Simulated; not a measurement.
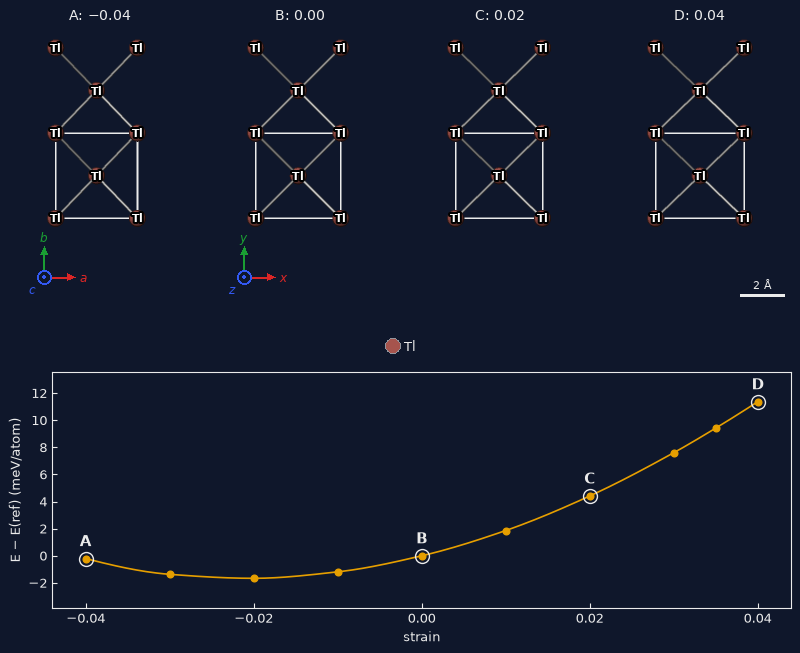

Crystalline Tl (Im-3m): the cell is strained along x alone, with the atoms kept at their fractional coordinates. x, y and z are the Cartesian axes of the input. The lettered frames are marked on the plot. The picture is a ball-and-stick view of the conventional cell (2 times the calculation's cell), repeated 1 × 2 × 2 with one cell outlined, seen along the c axis. Lengths and directions refer to the drawn axes.

Level of theory: DFT PBEsol, scalar-relativistic, plane waves, PAW. Settings: plane-wave cutoff 420 eV; k-point mesh 18 × 18 × 18; occupations gaussian; smearing width 0.15 eV; no spin polarisation. Energies (free energies at the smearing named) are counted from the cell as listed in its source, which wasn't relaxed.

What does the scan show?

Of the computed points the lowest is at the strain −0.02, −1.7 meV/atom. The unrelaxed reference is under a pressure of −0.8 GPa, which tilts the curve. The distortion takes the space group from Im-3m to I4/mmm. At the strain −0.04 the cell of the drawing goes a 3.882 → 3.727 Å.

Timing: 9 of the runs behind this (PBEsol single point) took 3.2 to 5.7 s of wall time each (median 5.6 s), on one thread of Arm Neoverse V2. Launch command: `dft run input.yaml --threads 1 --pin off --max-ram 2560MiB --backend cpu --events-out ev --progress --plain --runs-dir out`. The hosts were shared, and the program was a development build.
